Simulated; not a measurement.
# Geometry relaxation of Cu (charge +6) (part 2 of 2)

Continued. System: Cu (I4/mmm, 1 atom in the cell, total charge +6). Method: DFT, PBE, plane waves, PAW, no spin polarisation; cutoff 420 eV, 20×20×20 k-mesh, Gaussian smearing of 0.1 eV. The structure derives from a Materials Project entry. Some settings of this run were made unusual or wrong on purpose.

Geometry of the input (Å; fractional positions):
```
-1.4901  1.4901  1.3932
1.4901  -1.4901  1.3932
1.4901  1.4901  -1.3932
Cu 0.0000  0.0000  0.0000
```

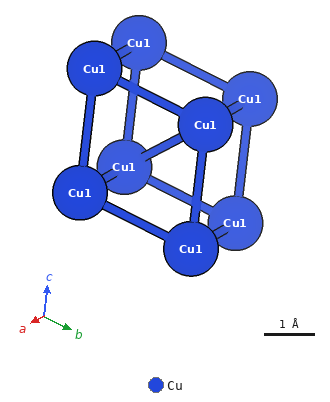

The geometry at step 3 of the log (ball-and-stick view of the cell of the calculation, seen slightly off an axis; atoms are numbered from 1 in the order of the input).

### Output, continued
```
relax step   5: F+E_penalty+E_count = -6662.33109868 eV  Δ(F+E_penalty+E_count) = -4.606e-3 eV  max|allowed force component| = 0.000e0 eV/Å  Δτ_max = 0.0000 Å  P = -213.668 GPa  Ω = 12.375 Å³  fix = [volume]  reactions: volume -213.668 GPa  stress off target by 3.41e0 GPa on what of the cell is left free  SCF on the basis re-selected at this cell (its energy is not comparable with the rows above)  (10 SCF iters)
basis re-selected at this cell: Δ(F+E_penalty+E_count) = -4.606e-3 eV, ΔP = +0.376 GPa vs the last step (what re-selecting the basis moved, of the pressure what is left beyond the Pulay correction that the steps carried, after the strain that the cell walked since its last selection, with what the two solves' SCF thresholds leave and, on support functions, any second-order correction that the steps lacked; it is no measure of the basis error at this ecutwfc). This SCF's stress stands 3.41e0 GPa from its target on what of the cell is left free (relax.cell.stress_tol is 1.00e-1 GPa) and its largest allowed force component is 0.00e0 eV/Å (relax.f_tol is 1.00e-2 eV/Å): not within both, so this SCF does not close the relaxation
preconditioner: auto → LDOS  [metal: Δε(μ)=0.001 eV  Ē_g=15.389 eV  σ=0.100 eV  W_gap=0.01  n_scr=0 (ndim 8)  ℏωp=23.6 eV  f_vac=0.690  D(μ)=38.93/eV (n_scr^D=1944)  β→1.0]
SCF 6 converged in 12 iterations: F = -6662.332965 eV  dr2 = 1.64e-9
relax step   6: F+E_penalty+E_count = -6662.33296523 eV  Δ(F+E_penalty+E_count) = -1.867e-3 eV  max|allowed force component| = 0.000e0 eV/Å  Δτ_max = 0.0000 Å  P = -213.713 GPa  Ω = 12.375 Å³  energy of the carried Pulay correction = +1.273e-4 eV  fix = [volume]  reactions: volume -213.713 GPa  (12 SCF iters, dr2 threshold 1.00e-7 eV, accepted)
preconditioner: auto → LDOS  [metal: Δε(μ)=0.000 eV  Ē_g=15.312 eV  σ=0.100 eV  W_gap=0.00  n_scr=0 (ndim 8)  ℏωp=23.6 eV  f_vac=0.690  D(μ)=40.03/eV (n_scr^D=1944)  β→1.0]
SCF 7 converged in 5 iterations: F = -6662.332972 eV  dr2 = 5.63e-9
relax step   7: F+E_penalty+E_count = -6662.33297232 eV  Δ(F+E_penalty+E_count) = -7.087e-6 eV  max|allowed force component| = 0.000e0 eV/Å  Δτ_max = 0.0000 Å  P = -213.716 GPa  Ω = 12.375 Å³  energy of the carried Pulay correction = +1.320e-4 eV  fix = [volume]  reactions: volume -213.716 GPa  (5 SCF iters, dr2 threshold 3.42e-8 eV, accepted)
preconditioner: auto → LDOS  [metal: Δε(μ)=0.000 eV  Ē_g=15.319 eV  σ=0.100 eV  W_gap=0.00  n_scr=0 (ndim 8)  ℏωp=23.6 eV  f_vac=0.690  D(μ)=40.05/eV (n_scr^D=1960)  β→1.0]
SCF 8 converged in 8 iterations: F = -6662.332975 eV  dr2 = 1.09e-11
relax step   8: F+E_penalty+E_count = -6662.33297498 eV  Δ(F+E_penalty+E_count) = -2.660e-6 eV  max|allowed force component| = 0.000e0 eV/Å  Δτ_max = 0.0000 Å  P = -213.682 GPa  Ω = 12.375 Å³  fix = [volume]  reactions: volume -213.682 GPa  stress off target by 9.34e-1 GPa on what of the cell is left free  SCF on the basis re-selected at this cell (its energy is not comparable with the rows above)  (8 SCF iters)
basis re-selected at this cell: Δ(F+E_penalty+E_count) = -2.660e-6 eV, ΔP = +0.035 GPa vs the last step (what re-selecting the basis moved, of the pressure what is left beyond the Pulay correction that the steps carried, after the strain that the cell walked since its last selection, with what the two solves' SCF thresholds leave and, on support functions, any second-order correction that the steps lacked; it is no measure of the basis error at this ecutwfc). This SCF's stress stands 9.34e-1 GPa from its target on what of the cell is left free (relax.cell.stress_tol is 1.00e-1 GPa) and its largest allowed force component is 0.00e0 eV/Å (relax.f_tol is 1.00e-2 eV/Å): not within both, so this SCF does not close the relaxation
preconditioner: auto → LDOS  [metal: Δε(μ)=0.000 eV  Ē_g=15.339 eV  σ=0.100 eV  W_gap=0.00  n_scr=0 (ndim 8)  ℏωp=23.6 eV  f_vac=0.690  D(μ)=39.96/eV (n_scr^D=1960)  β→1.0]
the search or the solves at the SCF's close seem to have found levels that the self-consistency loop had missed (the run counts 2). By its estimate they hold under 1e-12 electrons; where the run keeps them, the occupations were computed again with them
SCF 9 converged in 9 iterations: F = -6662.333123 eV  dr2 = 6.15e-9
relax step   9: F+E_penalty+E_count = -6662.33312304 eV  Δ(F+E_penalty+E_count) = -1.481e-4 eV  max|allowed force component| = 0.000e0 eV/Å  Δτ_max = 0.0000 Å  P = -213.686 GPa  Ω = 12.375 Å³  energy of the carried Pulay correction = +2.674e-6 eV  fix = [volume]  reactions: volume -213.686 GPa  (9 SCF iters, dr2 threshold 1.00e-7 eV, accepted)
preconditioner: auto → LDOS  [metal: Δε(μ)=0.000 eV  Ē_g=15.328 eV  σ=0.100 eV  W_gap=0.00  n_scr=0 (ndim 8)  ℏωp=23.6 eV  f_vac=0.690  D(μ)=40.04/eV (n_scr^D=1960)  β→1.0]
SCF 10 converged in 6 iterations: F = -6662.333518 eV  dr2 = 7.21e-13
relax step  10: F+E_penalty+E_count = -6662.33351787 eV  Δ(F+E_penalty+E_count) = -3.948e-4 eV  max|allowed force component| = 0.000e0 eV/Å  Δτ_max = 0.0000 Å  P = -213.689 GPa  Ω = 12.375 Å³  fix = [volume]  reactions: volume -213.689 GPa  stress off target by 3.10e-1 GPa on what of the cell is left free  SCF on the basis re-selected at this cell (its energy is not comparable with the rows above)  (6 SCF iters)
basis re-selected at this cell: Δ(F+E_penalty+E_count) = -3.948e-4 eV, ΔP = -0.003 GPa vs the last step (what re-selecting the basis moved, of the pressure what is left beyond the Pulay correction that the steps carried, after the strain that the cell walked since its last selection, with what the two solves' SCF thresholds leave and, on support functions, any second-order correction that the steps lacked; it is no measure of the basis error at this ecutwfc). This SCF's stress stands 3.10e-1 GPa from its target on what of the cell is left free (relax.cell.stress_tol is 1.00e-1 GPa) and its largest allowed force component is 0.00e0 eV/Å (relax.f_tol is 1.00e-2 eV/Å): not within both, so this SCF does not close the relaxation
preconditioner: auto → LDOS  [metal: Δε(μ)=0.000 eV  Ē_g=15.315 eV  σ=0.100 eV  W_gap=0.00  n_scr=0 (ndim 8)  ℏωp=23.6 eV  f_vac=0.690  D(μ)=40.03/eV (n_scr^D=1960)  β→1.0]
SCF 11 converged in 6 iterations: F = -6662.333535 eV  dr2 = 2.23e-8
relax step  11: F+E_penalty+E_count = -6662.33353532 eV  Δ(F+E_penalty+E_count) = -1.746e-5 eV  max|allowed force component| = 0.000e0 eV/Å  Δτ_max = 0.0000 Å  P = -213.689 GPa  Ω = 12.375 Å³  energy of the carried Pulay correction = +9.415e-7 eV  fix = [volume]  reactions: volume -213.689 GPa  (6 SCF iters, dr2 threshold 1.00e-7 eV, accepted)
iter 1 solved again at ethr=3.92e-8 eV; its pass at ethr=3.10e-3 eV (dr2=5.10e-6 eV) is discarded
SCF iter   1: F=—  HF=-6662.333572 eV  |F-HF|=—  |Δ(HF+E_count)|=         —  Δρ=3.75e-4  dr2=4.04e-6  ethr=3.92e-8  ⟨swp⟩=3.3  Hψ=69810  notcnv=0
preconditioner: auto → LDOS  [metal: Δε(μ)=0.000 eV  Ē_g=15.344 eV  σ=0.100 eV  W_gap=0.00  n_scr=0 (ndim 8)  ℏωp=23.6 eV  f_vac=0.690  D(μ)=40.05/eV (n_scr^D=1960)  β→1.0]
SCF iter   2: F=—  HF=-6662.333968 eV  |F-HF|=—  |Δ(HF+E_count)|=   3.96e-4  Δρ=1.22e-2  dr2=4.20e-3  ethr=3.11e-8  ⟨swp⟩=2.3  Hψ=12355  notcnv=0
SCF iter   3: F=—  HF=-6662.333581 eV  |F-HF|=—  |Δ(HF+E_count)|=   3.86e-4  Δρ=3.02e-6  dr2=2.79e-10  ethr=3.11e-8  ⟨swp⟩=2.1  Hψ=12196  notcnv=0
SCF iter   4: F=—  HF=-6662.333582 eV  |F-HF|=—  |Δ(HF+E_count)|=   3.03e-7  Δρ=8.35e-7  dr2=1.51e-11  ethr=1.00e-12  ⟨swp⟩=6.0  Hψ=38147  notcnv=0
SCF iter   5: F=-6662.333582 eV  HF=-6662.333582 eV  |F-HF|=2.73e-12  |Δ(HF+E_count)|=  1.46e-11  Δρ=1.53e-7  dr2=7.64e-13  ethr=1.00e-12  ⟨swp⟩=3.7  Hψ=22290  notcnv=0
SCF 12 converged in 5 iterations: F = -6662.333582 eV  dr2 = 7.64e-13
relax step  12: F+E_penalty+E_count = -6662.33358172 eV  Δ(F+E_penalty+E_count) = -4.639e-5 eV  max|allowed force component| = 0.000e0 eV/Å  Δτ_max = 0.0000 Å  P = -213.688 GPa  Ω = 12.375 Å³  fix = [volume]  reactions: volume -213.688 GPa  stress off target by 9.56e-2 GPa on what of the cell is left free  SCF on the basis re-selected at this cell (its energy is not comparable with the rows above)  (5 SCF iters)
basis re-selected at this cell: Δ(F+E_penalty+E_count) = -4.639e-5 eV, ΔP = +0.000 GPa vs the last step (what re-selecting the basis moved, of the pressure what is left beyond the Pulay correction that the steps carried, after the strain that the cell walked since its last selection, with what the two solves' SCF thresholds leave and, on support functions, any second-order correction that the steps lacked; it is no measure of the basis error at this ecutwfc). This SCF's stress stands 9.56e-2 GPa from its target on what of the cell is left free (relax.cell.stress_tol is 1.00e-1 GPa) and its largest allowed force component is 0.00e0 eV/Å (relax.f_tol is 1.00e-2 eV/Å): within both
SCF converged after 5 iterations
Free energy (F): -6662.333582 eV
Harris-Foulkes:  -6662.333582 eV  (|F-HF|=2.73e-12)
Internal energy: -6662.133348 eV  (E = F + TS)
E sigma→0 (E₀):  -6662.233465 eV
Entropy (-TS):   -0.200234 eV (-200.234 meV/atom)
Fermi energy:    -13.138878 eV
--- Per-component energies (eV) ---
  E_band       = -820.681029
  E_kinetic    = 200.905680
  E_local      = -3474.482654  (includes V_loc(G=0)·N_el)
  E_nonlocal   = 116.448692
  E_hartree    = 1271.198522
  E_xc         = -51.178819
  E_vxc        = -65.034844  (∫ρ·V_xc dr)
  E_paw        = -1479.253634  (= ΣΔE_a)
  E_vpaw       = -140.915125  (= ΣTr[D̂ρ^β])
  E_aug_tail   = 0.000204  (compensation charges beyond the density's cutoff)
  E_ewald      = -3245.771340
  E_smearing   = -0.200234  (= −TS)
  E_closure    = 0.000000  (closes the sum)
  E_deformation_potential = 129.907552  (in the stress; not in F)
  Σ components = -6662.333582   (vs F -6662.333582, Δ=0.00e0)
--- Forces (eV/Å), atoms counted from 1 ---
  atom   1  Cu     0.00000000     0.00000000     0.00000000
  max |Σ_I F_I| component: 0.00e0 eV/Å
--- Stress (GPa, compression-positive) ---
     -213.736221      -0.000000       0.000000
       -0.000000    -213.736221       0.000000
        0.000000       0.000000    -213.592867
  P = ⅓ Tr σ = -213.6884 GPa (-2136.884 kbar)
--- Band table (eV; the first three rows and the last of 641) ---
  k-point 0: bands = ["-127.2293", "-83.3791", "-83.3791", "-83.3791", "-13.2277", "-13.2275", "-13.2275", "-13.0708", "-13.0704", "12.4170", "41.1022"]
  k-point 1: bands = ["-127.2299", "-83.3799", "-83.3794", "-83.3791", "-13.2352", "-13.2328", "-13.2293", "-13.0759", "-13.0745", "12.5083", "40.4372"]
  k-point 2: bands = ["-127.2301", "-83.3813", "-83.3801", "-83.3793", "-13.2392", "-13.2333", "-13.2205", "-13.0803", "-13.0777", "12.7828", "38.8181"]
  k-point 640: bands = ["-127.2253", "-83.3959", "-83.3959", "-83.3959", "-13.2265", "-13.2262", "-13.0401", "-13.0401", "-13.0400", "28.0780", "28.0780"]
--- Relaxed structure (8 steps of the walk, 8 accepted, 4 SCFs on fresh bases) ---
  F+E_penalty+E_count = -6662.33358172 eV   max|allowed force component| = 0.000e0 eV/Å   (the final SCF, on the basis selected at the relaxed cell)
  cell:  # Å, volume = 12.3747 Å³
    - [-1.4574104809668136, 1.4574104809668136, 1.456495772896821]
    - [1.4574104809668136, -1.4574104809668136, 1.456495772896821]
    - [1.4574104809668136, 1.4574104809668136, -1.456495772896821]
  atoms:
    - { symbol: Cu, position: [0.0, 0.0, 0.0] }
```

### Trajectory as extended XYZ (Å, eV, eV/Å), 12 frames, from step=1 to step=12
```
1
Lattice="-1.4901 1.4901 1.3932 1.4901 -1.4901 1.3932 1.4901 1.4901 -1.3932" Properties=species:S:1:pos:R:3:forces:R:3 step=1 energy=-6662.29690 pressure_GPa=-213.43
Cu    0.0000    0.0000    0.0000    0.0000   0.0000   0.0000
1
Lattice="-1.4547 1.4547 1.4620 1.4547 -1.4547 1.4620 1.4547 1.4547 -1.4620" Properties=species:S:1:pos:R:3:forces:R:3 step=2 energy=-6662.32138 pressure_GPa=-214.61
Cu    0.0000    0.0000    0.0000    0.0000   0.0000   0.0000
1
Lattice="-1.4641 1.4641 1.4432 1.4641 -1.4641 1.4432 1.4641 1.4641 -1.4432" Properties=species:S:1:pos:R:3:forces:R:3 step=3 energy=-6662.32640 pressure_GPa=-214.14
Cu    0.0000    0.0000    0.0000    0.0000   0.0000   0.0000
1
Lattice="-1.4665 1.4665 1.4385 1.4665 -1.4665 1.4385 1.4665 1.4665 -1.4385" Properties=species:S:1:pos:R:3:forces:R:3 step=4 energy=-6662.32649 pressure_GPa=-214.04
Cu    0.0000    0.0000    0.0000    0.0000   0.0000   0.0000
1
Lattice="-1.4665 1.4665 1.4385 1.4665 -1.4665 1.4385 1.4665 1.4665 -1.4385" Properties=species:S:1:pos:R:3:forces:R:3 step=5 energy=-6662.33110 pressure_GPa=-213.67
Cu    0.0000    0.0000    0.0000    0.0000   0.0000   0.0000
1
Lattice="-1.4602 1.4602 1.4510 1.4602 -1.4602 1.4510 1.4602 1.4602 -1.4510" Properties=species:S:1:pos:R:3:forces:R:3 step=6 energy=-6662.33296 pressure_GPa=-213.71
Cu    0.0000    0.0000    0.0000    0.0000   0.0000   0.0000
1
Lattice="-1.4599 1.4599 1.4515 1.4599 -1.4599 1.4515 1.4599 1.4599 -1.4515" Properties=species:S:1:pos:R:3:forces:R:3 step=7 energy=-6662.33297 pressure_GPa=-213.72
Cu    0.0000    0.0000    0.0000    0.0000   0.0000   0.0000
1
Lattice="-1.4599 1.4599 1.4515 1.4599 -1.4599 1.4515 1.4599 1.4599 -1.4515" Properties=species:S:1:pos:R:3:forces:R:3 step=8 energy=-6662.33298 pressure_GPa=-213.68
Cu    0.0000    0.0000    0.0000    0.0000   0.0000   0.0000
1
Lattice="-1.4581 1.4581 1.4552 1.4581 -1.4581 1.4552 1.4581 1.4581 -1.4552" Properties=species:S:1:pos:R:3:forces:R:3 step=9 energy=-6662.33312 pressure_GPa=-213.69
Cu    0.0000    0.0000    0.0000    0.0000   0.0000   0.0000
1
Lattice="-1.4581 1.4581 1.4552 1.4581 -1.4581 1.4552 1.4581 1.4581 -1.4552" Properties=species:S:1:pos:R:3:forces:R:3 step=10 energy=-6662.33352 pressure_GPa=-213.69
Cu    0.0000    0.0000    0.0000    0.0000   0.0000   0.0000
1
Lattice="-1.4574 1.4574 1.4565 1.4574 -1.4574 1.4565 1.4574 1.4574 -1.4565" Properties=species:S:1:pos:R:3:forces:R:3 step=11 energy=-6662.33353 pressure_GPa=-213.69
Cu    0.0000    0.0000    0.0000    0.0000   0.0000   0.0000
1
Lattice="-1.4574 1.4574 1.4565 1.4574 -1.4574 1.4565 1.4574 1.4574 -1.4565" Properties=species:S:1:pos:R:3:forces:R:3 step=12 energy=-6662.33358 pressure_GPa=-213.69
Cu    0.0000    0.0000    0.0000    0.0000   0.0000   0.0000
```

### Outcome

```json
{"quantity": "outcome", "value": "converged"}
{"quantity": "space group (tolerance 0.01 Å)", "value": "I4/mmm (139) → Im-3m (229)"}
{"quantity": "electrons treated", "value": "13"}
{"quantity": "free energy", "value": "−6662.3336 eV"}
{"quantity": "Fermi energy", "value": "−13.139 eV"}
{"quantity": "gap on the k-point mesh", "value": "none (metallic)"}
{"quantity": "pressure", "value": "−213.69 GPa"}
{"quantity": "final volume", "value": "12.37 Å³"}
{"quantity": "largest force (length of the vector) at the end", "value": "under 0.001 eV/Å"}
{"quantity": "final cell", "value": "a = 2.524 Å, b = 2.524 Å, c = 2.524 Å, α = 109.45°, β = 109.45°, γ = 109.51°"}
{"quantity": "wall time", "value": "38 s"}
{"quantity": "peak memory", "value": "0.47 GiB"}
```

### What went wrong

This input holds a deliberate fault: a charge that the system can't hold (`total_charge`). So large a charge makes the cell unphysical, and its energy depends on the uniform background. The run converged all the same; its numbers are those of the faulty input and shouldn't be used.

Hardware: one thread of AMD EPYC 9R45 (Zen 5). The host was shared with other jobs. The program was a development build.
